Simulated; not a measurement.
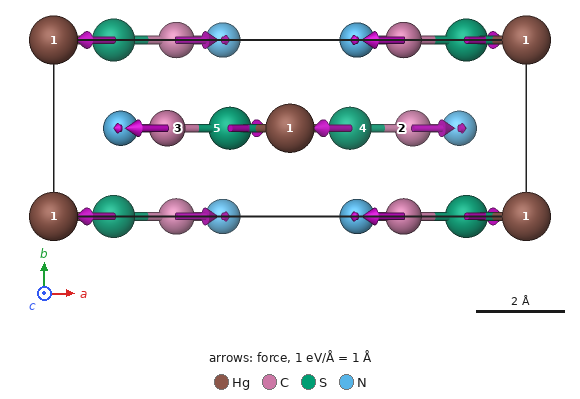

Starting geometry of a crystal of HgC$_{2}$S$_{2}$N$_{2}$ (built on the measured structure type) with the computed forces as purple arrows. The picture is a ball-and-stick view of the conventional cell (2 times the calculation's cell), seen along the c axis. Lengths and directions refer to the drawn axes.

The calculation used DFT, PBE-D3(BJ), plane waves, PAW. Settings: plane-wave cutoff 420 eV; k-point mesh 6 × 6 × 4; occupations fermi dirac; smearing width 0.02 eV; no spin polarisation; cell and atoms relaxed; force threshold 0.005 eV/Å.

Q: Is this structure relaxed? If not, where do the atoms go?

A: It isn't relaxed: the largest force vector, on S atoms, is 1.19 eV/Å. The final displacements have little in common with the starting forces (cosine between the two patterns 0.25). The largest moves relative to the cell, 0.085 Å, are those of C atoms. Largest moves by element: C 0.085 Å, N 0.082 Å, S 0.078 Å. Hg stays in place. The drawn cell changes as follows: a 10.878 → 10.886 Å (+0.1 %), b 4.042 → 4.011 Å (−0.8 %), c 6.435 → 6.442 Å (+0.1 %), β 95.3° → 95.9°; the volume changes by −0.7 %. Among the contacts that change: Hg–S 2.383 → 2.432 Å, C–S 1.623 → 1.656 Å. The space group stays C2/m (No. 12). Over 6 accepted moves (9 points after the start) the energy falls by 9.2 meV per atom. The largest force component goes from 1 to 0.0032 eV/Å. Pressure: 2.07 GPa at the start and −0.01 GPa at the end. The line search rejected the trial steps at points 3, 4 of the run, counted from 0. At 1 point the geometry stayed and the basis and grid were re-selected for the new cell (energy shift of 0.2 meV per atom at most each time). The run took 33 s on 2 threads of AMD EPYC 7R13 Processor (Zen 3), with other jobs on the host, peak memory 0.75 GiB.
